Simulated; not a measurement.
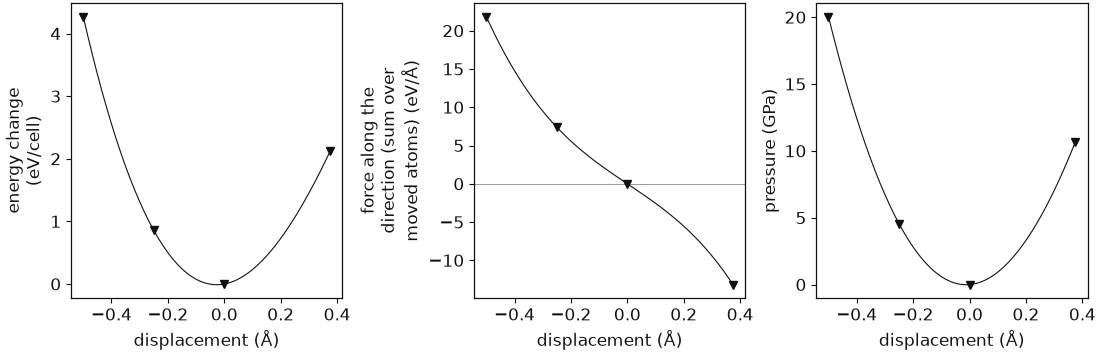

Computed with an electronic-structure code: all atoms of one element of a crystal moved along a line, all else fixed, by plane-wave density functional theory with PAW datasets, free energies less that of the undisturbed cell, pressure positive in compression; scalar-relativistic. Level: PBEsol, no spin polarisation.

- wave cutoff: 420 eV
- k mesh: 8×10×8
- occupations: Gaussian
- smearing width: 0.15 eV
- k shift: (0, 0, 0) (mesh steps)
- start: relaxed
- moved element: Pt
- direction: (0.7294, 0, −0.6841) (Cartesian unit vector)

The given structure:
```
CELL_PARAMETERS angstrom
5.74060 0.00000 0.00000
0.00000 3.70034 0.00000
0.00000 0.00000 6.09244
ATOMIC_POSITIONS crystal
Ge 0.81516 0.75000 0.58802
Ge 0.18484 0.25000 0.41198
Ge 0.68484 0.25000 0.08802
Ge 0.31516 0.75000 0.91198
Pt 0.99924 0.75000 0.19116
Pt 0.00076 0.25000 0.80884
Pt 0.50076 0.25000 0.69116
Pt 0.49924 0.75000 0.30884
```

Figure. Energy change, force along the direction (sum over moved atoms) and pressure against displacement for GePt, space group Pnma (No. 62).

The energy rises on both sides of the starting structure, which is therefore the lowest of these points. The energy change is 4.27 eV/cell at displacement −0.500 Å and 2.12 eV/cell at 0.375 Å; the lowest computed point is at displacement 0.000 Å (0.00 eV/cell), and no other minimum shows. The force along the direction (sum over moved atoms) falls from 21.8 eV/Å at displacement −0.500 Å to −13.2 eV/Å at 0.375 Å, and changes sign near 0.00 Å. The pressure goes from 20.0 GPa at displacement −0.500 Å to 10.7 GPa at 0.375 Å, not monotonically, with a low of 0.0 GPa at 0.000 Å.

Run times: 4 of the runs behind this (PBEsol single point; inputs of 8 atoms) took 47 s to 4.6 min of wall time each, on 2 threads of Arm Neoverse N1 or Arm Neoverse V2. Launch command: `dft run input.yaml --threads 2 --pin off --max-ram 5120MiB --backend cpu --events-out ev --progress --plain --runs-dir out`. The hosts were shared, and the program was a development build.
